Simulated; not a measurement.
# Two runs on AlN

System: AlN (P6₃/mmc, 4 atoms in the cell).
Method of run A: DFT PBE, scalar-relativistic, plane waves, PAW, no spin polarisation.

The structure derives from a Materials Project entry. Text and figures count atoms from 1; the logs count them from 0 in places.

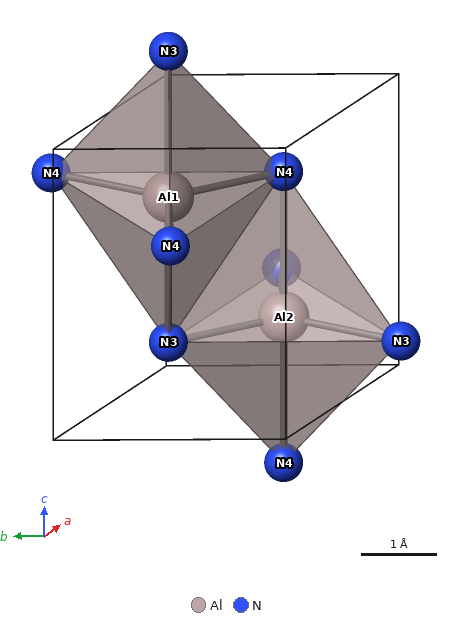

The structure (polyhedral view of the cell of the calculation, seen at an oblique angle; polyhedra are completed across the faces of the cell; atoms are numbered from 1 in the order of the input).

### The input, run A
```yaml
crystal:
  lattice:
    - [3.1149454917, 0.0, 0.0]
    - [-1.5574727458, 2.6976219272, 0.0]
    - [0.0, 0.0, 4.1895311546]
  atoms:
    - { symbol: Al, position: [0.33333333, 0.66666667, 0.75] }
    - { symbol: Al, position: [0.66666667, 0.33333333, 0.25] }
    - { symbol: "N", position: [0.33333333, 0.66666667, 0.25] }
    - { symbol: "N", position: [0.66666667, 0.33333333, 0.75] }
basis:
  ecutwfc: 420
kpoints:
  mp_grid: { grid: [9, 9, 6] }
hamiltonian:
  xc: pbe
scf:
  occupations: { method: gaussian, width: 0.02 }
output:
  forces: true
  stress: true
  eigenvalues: true
```

Launched with:
```bash
dft run input.yaml --threads 1 --pin off --max-ram 1331MiB --backend cpu --events-out ev --progress --plain --runs-dir out
```

Hardware: 1 thread of an x86-64 CPU, shared host.

### Output, shortened to warnings, some set-up lines, iterations and results (run A)
```
Basis set: ecut = 420 eV, 687 PW (Γ), exchange–correlation on 48×48×60 points (8 copies of the dense FFT grid, shifted against one another)
Symmetry: 24 space group operations
k-points: 48 of 486
Initial density: superposition of atomic densities (neutral atoms: chi_scale 0, normalization atom), corrected by the library's trained network
[...]
SCF iter   1: F=—  HF=-1847.470508 eV  |F-HF|=—  |Δ(HF+E_count)|=         —  Δρ=2.93e-3  dr2=2.33e-3  ethr=1.77e-3  ⟨swp⟩=6.4  Hψ=4012  notcnv=0
SCF iter   2: F=—  HF=-1847.470390 eV  |F-HF|=—  |Δ(HF+E_count)|=   1.18e-4  Δρ=1.02e-3  dr2=1.92e-4  ethr=1.46e-5  ⟨swp⟩=2.5  Hψ=1507  notcnv=0
SCF iter   3: F=—  HF=-1847.470457 eV  |F-HF|=—  |Δ(HF+E_count)|=   6.65e-5  Δρ=4.68e-4  dr2=3.03e-5  ethr=1.20e-6  ⟨swp⟩=2.0  Hψ=865  notcnv=0
SCF iter   4: F=—  HF=-1847.469947 eV  |F-HF|=—  |Δ(HF+E_count)|=   5.09e-4  Δρ=8.46e-5  dr2=9.77e-7  ethr=1.89e-7  ⟨swp⟩=2.4  Hψ=953  notcnv=0
SCF iter   5: F=-1847.469950 eV  HF=-1847.469950 eV  |F-HF|=2.11e-8  |Δ(HF+E_count)|=   2.33e-6  Δρ=8.59e-6  dr2=1.16e-8  ethr=6.10e-9  ⟨swp⟩=2.3  Hψ=956  notcnv=0
SCF iter   6: F=-1847.469950 eV  HF=-1847.469950 eV  |F-HF|=5.05e-11  |Δ(HF+E_count)|=   2.44e-8  Δρ=5.01e-7  dr2=6.38e-11  ethr=7.23e-11  ⟨swp⟩=1.7  Hψ=1822  notcnv=0
SCF 1 converged in 6 iterations: F = -1847.469950 eV  dr2 = 6.38e-11
SCF converged after 6 iterations
Free energy (F): -1847.469950 eV
Harris-Foulkes:  -1847.469950 eV  (|F-HF|=5.05e-11)
Internal energy: -1847.469950 eV  (E = F + TS)
E sigma→0 (E₀):  -1847.469950 eV
Fermi energy:    12.828564 eV
--- Per-component energies (eV) ---
  E_band       = 58.465270
  E_kinetic    = 332.730768
  E_local      = -409.843791  (includes V_loc(G=0)·N_el)
  E_nonlocal   = 112.500367
  E_hartree    = 146.249804
  E_xc         = -207.749495
  E_vxc        = -221.309210  (∫ρ·V_xc dr)
  E_paw        = -1191.827391  (= ΣΔE_a)
  E_vpaw       = -48.112521  (= ΣTr[D̂ρ^β])
  E_aug_tail   = 0.000193  (compensation charges beyond the density's cutoff)
  E_ewald      = -629.530405
  E_smearing   = -0.000000  (= −TS)
  E_closure    = 0.000000  (closes the sum)
  Σ components = -1847.469950   (vs F -1847.469950, Δ=0.00e0)
--- Forces (eV/Å), atoms counted from 1 ---
  atom   1  Al    -0.00000000    -0.00000000     0.00000000
  atom   2  Al    -0.00000000     0.00000000    -0.00000000
  atom   3  N      0.00000000     0.00000000     0.00000000
  atom   4  N     -0.00000000    -0.00000000    -0.00000000
  max |Σ_I F_I| component: 4.63e-17 eV/Å
--- Stress (GPa, compression-positive) ---
       46.052465      -0.000000      -0.000000
       -0.000000      46.052465       0.000000
       -0.000000       0.000000      17.752370
  P = ⅓ Tr σ = 36.6191 GPa (366.191 kbar)
```

The input of run B differs as follows (lines with − go, lines with + come):
```diff
-    - [3.1149454917, 0.0, 0.0]
-    - [-1.5574727458, 2.6976219272, 0.0]
-    - [0.0, 0.0, 4.1895311546]
+    - [3.376337666, 0.0, 0.0]
+    - [-1.688168833, 2.9239941906, 0.0]
+    - [0.0, 0.0, 4.1431329566]
-  xc: pbe
+  xc: pbesol
+  populations: true
```

Predict how the results change.

The total energies belong to different methods, so their difference says nothing on which is more stable or more accurate. The gap on the mesh goes from 4.10 to 3.06 eV. The pressure goes from 36.62 to −9.23 GPa. The volume per atom goes from 8.80 to 10.23 Å³. The functional changes from PBE to PBEsol. The number of SCF iterations is the same. The plane waves at Γ go from 687 to 793.

### Output, shortened to warnings, some set-up lines, iterations and results (run B)
```
Basis set: ecut = 420 eV, 793 PW (Γ), exchange–correlation on 48×48×60 points (8 copies of the dense FFT grid, shifted against one another)
Symmetry: 24 space group operations
k-points: 48 of 486
Initial density: superposition of atomic densities (neutral atoms: chi_scale 0, normalization atom), corrected by the library's trained network
[...]
SCF iter   1: F=—  HF=-1811.497178 eV  |F-HF|=—  |Δ(HF+E_count)|=         —  Δρ=8.46e-3  dr2=3.03e-2  ethr=1.77e-3  ⟨swp⟩=6.2  Hψ=3811  notcnv=0
SCF iter   2: F=—  HF=-1811.489634 eV  |F-HF|=—  |Δ(HF+E_count)|=   7.54e-3  Δρ=3.57e-3  dr2=4.08e-3  ethr=1.89e-4  ⟨swp⟩=2.3  Hψ=1444  notcnv=0
SCF iter   3: F=—  HF=-1811.488413 eV  |F-HF|=—  |Δ(HF+E_count)|=   1.22e-3  Δρ=5.78e-4  dr2=4.68e-5  ethr=2.55e-5  ⟨swp⟩=2.1  Hψ=1063  notcnv=0
SCF iter   4: F=—  HF=-1811.488298 eV  |F-HF|=—  |Δ(HF+E_count)|=   1.15e-4  Δρ=5.51e-5  dr2=4.58e-7  ethr=2.93e-7  ⟨swp⟩=2.4  Hψ=936  notcnv=0
SCF iter   5: F=-1811.488298 eV  HF=-1811.488298 eV  |F-HF|=1.49e-9  |Δ(HF+E_count)|=   2.07e-7  Δρ=5.12e-6  dr2=4.65e-9  ethr=2.86e-9  ⟨swp⟩=1.3  Hψ=630  notcnv=0
SCF iter   6: F=-1811.488298 eV  HF=-1811.488298 eV  |F-HF|=3.12e-11  |Δ(HF+E_count)|=   1.08e-9  Δρ=7.73e-7  dr2=9.11e-11  ethr=2.90e-11  ⟨swp⟩=1.0  Hψ=1761  notcnv=0
SCF 1 converged in 6 iterations: F = -1811.488298 eV  dr2 = 9.11e-11
SCF converged after 6 iterations
Free energy (F): -1811.488298 eV
Harris-Foulkes:  -1811.488298 eV  (|F-HF|=3.12e-11)
Internal energy: -1811.488298 eV  (E = F + TS)
E sigma→0 (E₀):  -1811.488298 eV
Fermi energy:    9.959019 eV
--- Per-component energies (eV) ---
  E_band       = 34.932822
  E_kinetic    = 316.887966
  E_local      = -439.150182  (includes V_loc(G=0)·N_el)
  E_nonlocal   = 109.232413
  E_hartree    = 154.363975
  E_xc         = -201.430163
  E_vxc        = -215.146082  (∫ρ·V_xc dr)
  E_paw        = -1154.492580  (= ΣΔE_a)
  E_vpaw       = -45.619406  (= ΣTr[D̂ρ^β])
  E_aug_tail   = 0.000188  (compensation charges beyond the density's cutoff)
  E_ewald      = -596.994391
  E_core_change = 0.094476  (= ΣΔE_core)
  E_smearing   = -0.000000  (= −TS)
  E_closure    = 0.000000  (closes the sum)
  Σ components = -1811.488298   (vs F -1811.488298, Δ=0.00e0)
--- Forces (eV/Å), atoms counted from 1 ---
  atom   1  Al    -0.00000000    -0.00000000     0.00000000
  atom   2  Al    -0.00000000     0.00000000     0.00000000
  atom   3  N     -0.00000000     0.00000000     0.00000000
  atom   4  N      0.00000000    -0.00000000     0.00000000
  max |Σ_I F_I| component: 6.01e-17 eV/Å
--- Stress (GPa, compression-positive) ---
      -10.835769       0.000000       0.000000
        0.000000     -10.835769       0.000000
        0.000000       0.000000      -6.012700
  P = ⅓ Tr σ = -9.2281 GPa (-92.281 kbar)
--- Löwdin populations: 4 sites ---
  site symbol       q [e]
     0     Al      1.9115
     1     Al      1.9115
     2      N      6.0102
     3      N      6.0102
  spilling = 0.009781 (of n_electrons = 16.000000)
```

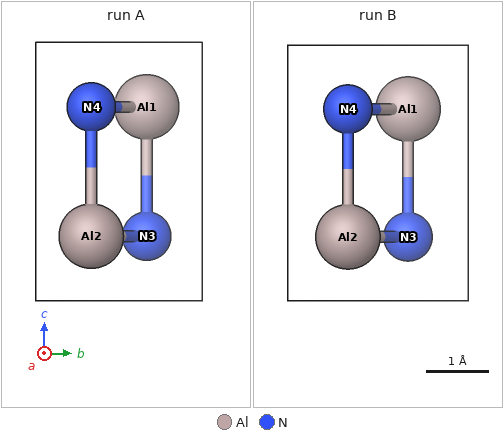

The two input geometries at one scale (ball-and-stick view of the cell of the calculation, along the a axis). No atom moves by more than 0.005 Å relative to the cell. Cell: a = b 3.115 → 3.376 Å (+8.4 %), c 4.190 → 4.143 Å (−1.1 %). Volume +16.2 %. Among the contacts that change: Al1–N4 1.798 → 1.949 Å, Al1–N3 2.095 → 2.072 Å.

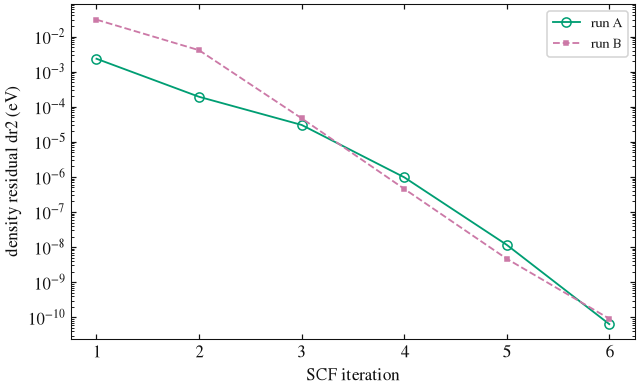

Convergence of the two runs: density residual dr2 against the SCF iteration. Run A takes 6 iterations in all, and run B takes 6.

### The two runs side by side

```csv
quantity,run A,run B
outcome,converged,converged
free energy per atom (eV),−461.8675,−452.8721
gap on the mesh (eV),4.10,3.06
pressure (GPa),36.62,−9.23
volume per atom (Å³),8.80,10.23
largest force (eV/Å),0.000,0.000
SCF iterations,6,6
irreducible k-points,48,48
plane waves at Γ,687,793
wall time (shared host),0.84 s,1.1 s
```

For run B: The cell is under a tension of 9.2 GPa at this level, so it is not at its volume of zero pressure.
